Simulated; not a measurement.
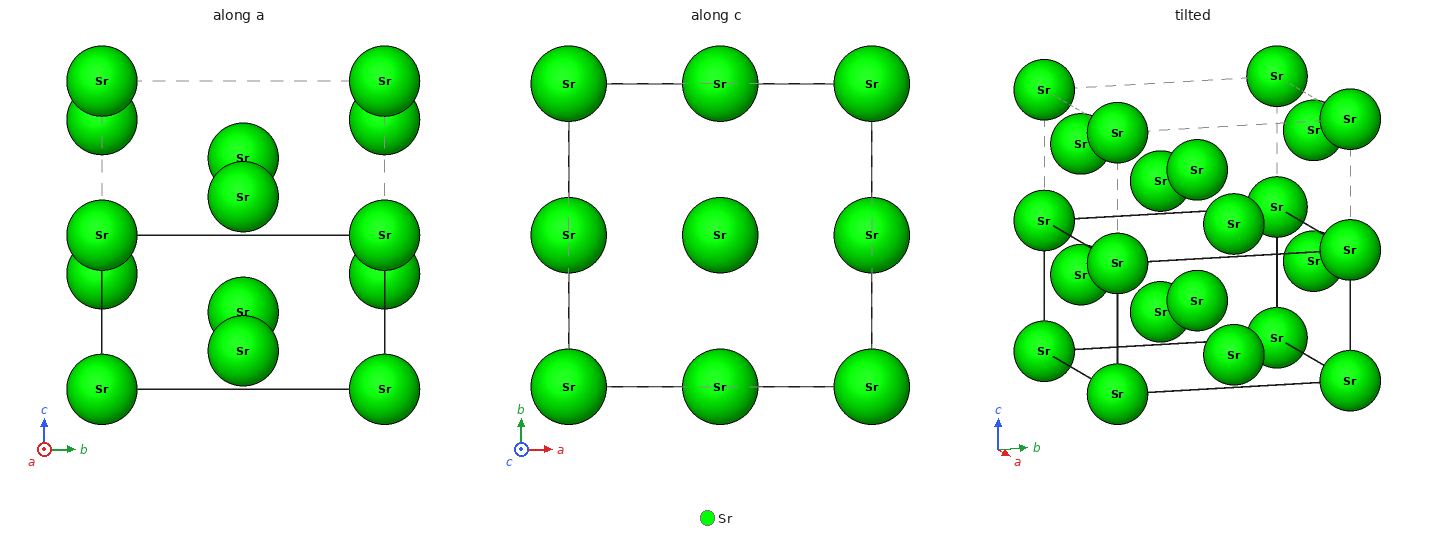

We look at a spheres-only model of the crystal along the a axis, along the c axis and slightly off an axis. A 1×1×2 array of cells is drawn; the conventional unit cell has the solid edges. Cell: a = 7.413 Å, b = 7.413 Å, c = 4.042 Å, α = 90.00°, β = 90.00°, γ = 90.00°.

State composition, symmetry and coordination.

The element is strontium. Its lattice is body-centred tetragonal, its space group I4_1/amd (No. 141). This arrangement goes by the name β-tin type. The cell holds four atoms. Each Sr atom is coordinated by six Sr at about 3.8 to 4.0 Å.

The starting point was a structure listed in the Materials Project. Earlier steps of the study may have refined or changed the cell and positions. It was the input of a calculation with the program.

Time and hardware: the run behind this (2 atoms in its input) took 58 s of wall time on one thread (processor not recorded). The program was a development build.
